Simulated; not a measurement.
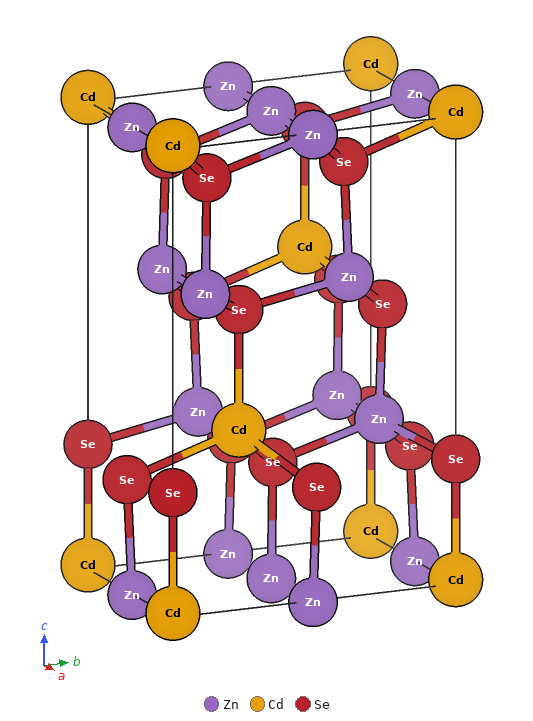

A ball-and-stick rendering, viewed slightly off an axis. One conventional unit cell is framed, with atoms on its boundary repeated.

Bonds shown: Cd–Se up to 3.35 Å, Se–Zn up to 3.14 Å (cut-off distances).

The composition is Zn₃CdSe₄.

### What are the neighbours of Se?

Three Zn and one Cd in a distorted tetrahedral arrangement.

### Which atoms are bonded to Zn?

Each Zn has four Se in a tetrahedral arrangement.

### Does the bonding give isolated units, chains, sheets or a framework?

The bonds build a three-dimensional framework.

The structure comes from a structure listed in the Materials Project. The cell was then strained or its atoms displaced on purpose. It went into a calculation with the program.

The PBE single point behind this (8 atoms in its input) needed 8.8 s of wall time on 2 threads of AMD EPYC 9R45 (Zen 5), with a peak memory of 0.69 GiB. The host was shared, so the time is rough. The program was a development build.
